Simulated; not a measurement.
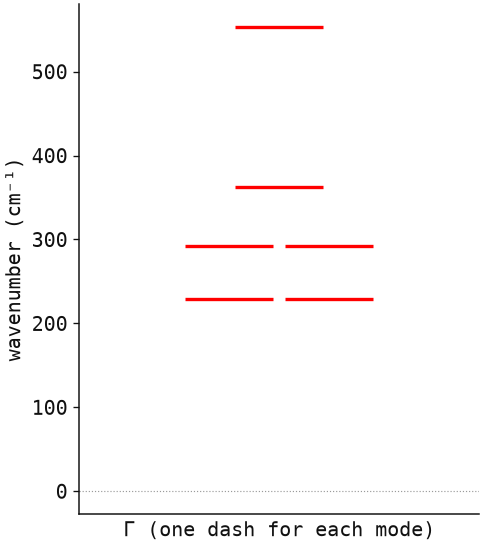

The picture above shows the zone-centre optical phonon frequencies (the three acoustic modes are left out).

Computed with an electronic-structure code: harmonic phonon frequencies at the zone centre with atoms at rest in the given cell, without the long-range term of polar modes, the three translations left out, imaginary frequencies are negative; plane waves with PAW datasets, Γ-centred k mesh. Level: PBEsol, no spin polarisation.

Question: For which of these solids was it computed?
A. ScB₂, P6/mmm (No. 191), 9.8 Å³/atom
B. FeSi₂, P4/mmm (No. 123), 12.2 Å³/atom
C. Cu₃Pt, Pm-3m (No. 221), 12.3 Å³/atom

Answer: B, FeSi₂: modes from 229.0 to 552.6 cm⁻¹. The others give: Cu₃Pt, modes from 142.9 to 240.2 cm⁻¹; ScB₂, modes from 424.7 to 778.0 cm⁻¹.

For Cu₃Pt, limits of the calculation: metal sensitive to the k mesh.

For FeSi₂, limits of the calculation: metal sensitive to the k mesh; no spin polarisation, a magnetic state may lie lower; unstable at wavevector.

For ScB₂, limits of the calculation: metal sensitive to the k mesh.

Time and hardware: 3 timed runs behind this (PBEsol phonon) needed 71 s to 7.9 min of wall time each, on one thread of Arm Neoverse V1 or Arm Neoverse V2. The hosts were shared with other jobs. The program was a development build.
